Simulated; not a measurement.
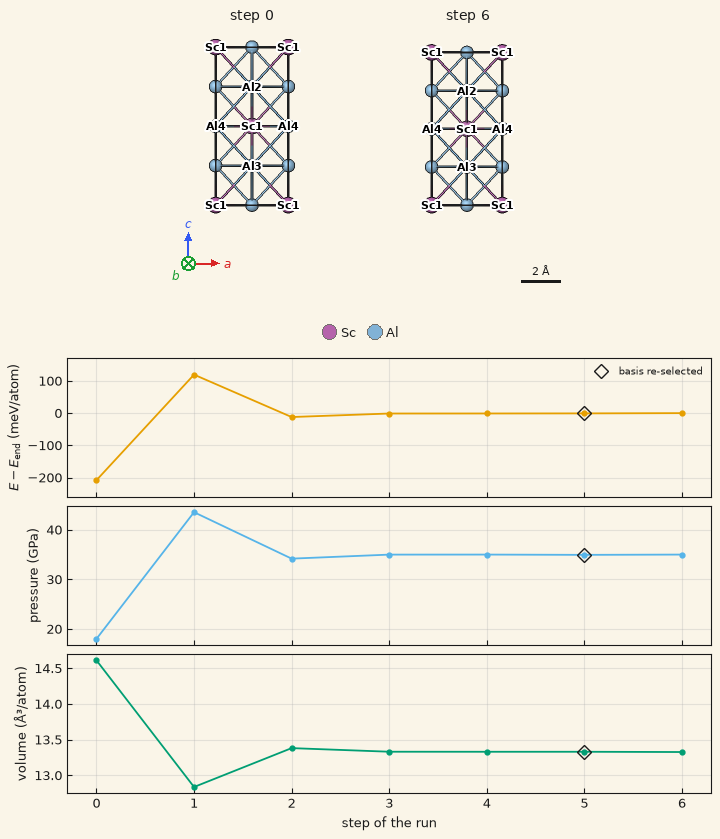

First and last geometry of a relaxation of crystalline ScAl$_{3}$ (set up in I4/mmm), with the history of the run. The picture is a ball-and-stick view of the conventional cell (2 times the calculation's cell), seen along the b axis. Lengths and directions refer to the drawn axes.

Case: relaxed at 35 GPa.

Method: DFT LDA, scalar-relativistic, plane waves, PAW. (plane-wave cutoff 420 eV; k-point mesh 16 × 16 × 16; occupations fermi dirac; smearing width 0.15 eV; target pressure 35 GPa; no spin polarisation; cell and atoms relaxed; force threshold 0.001 eV/Å; at most 60 steps)

**What do the curves and the structures tell?**

The run was cut off at its time limit before it had confirmed the relaxation, so the last structure need not be the relaxed one. Over 5 accepted moves (6 points after the start) the energy rises by 208 meV per atom. With the target pressure of 35 GPa, the enthalpy E + pV changes by −72.7 meV per atom. All forces vanish by symmetry, so only the cell relaxes. Pressure: 18.00 GPa at the start and 35.00 GPa at the end. At 1 point the geometry stayed and the basis and grid were re-selected for the new cell (energy shift of 0.3 meV per atom at most each time). No atom moves by more than 0.005 Å relative to the cell. Cell: a = b 3.775 → 3.669 Å (−2.8 %), c 8.201 → 7.921 Å (−3.4 %). Volume −8.8 %. Some distances before and after: Al2–Al4 2.787 → 2.699 Å, Sc1–Al2 2.787 → 2.699 Å, Sc1–Al4 2.670 → 2.594 Å, Al2–Al3 2.670 → 2.594 Å. The space group stays I4/mmm (No. 139).

```json
{"step": "0", "E − E(0), meV/atom": "0.00", "pressure, GPa": "18.00", "volume, Å³/atom": "14.612", "note": ""}
{"step": "1", "E − E(0), meV/atom": "327.54", "pressure, GPa": "43.55", "volume, Å³/atom": "12.837", "note": ""}
{"step": "2", "E − E(0), meV/atom": "196.02", "pressure, GPa": "34.18", "volume, Å³/atom": "13.382", "note": ""}
{"step": "3", "E − E(0), meV/atom": "206.92", "pressure, GPa": "34.99", "volume, Å³/atom": "13.331", "note": ""}
{"step": "4", "E − E(0), meV/atom": "207.05", "pressure, GPa": "35.00", "volume, Å³/atom": "13.330", "note": ""}
{"step": "5", "E − E(0), meV/atom": "207.33", "pressure, GPa": "34.94", "volume, Å³/atom": "13.330", "note": "same geometry, new basis"}
{"step": "6", "E − E(0), meV/atom": "208.11", "pressure, GPa": "35.00", "volume, Å³/atom": "13.327", "note": ""}
```

The LDA cell relaxation behind this (4 atoms in its input) was stopped at its time limit after 4.2 min of wall time on one thread of Intel Xeon at 2.5 GHz (Skylake/Cascade Lake), with a peak memory of 0.66 GiB. Command: `dft run input.yaml --threads 1 --pin off --max-ram 3072MiB --backend cpu --events-out ev --progress --plain --runs-dir out`. The host was shared with other jobs. The program was a development build.
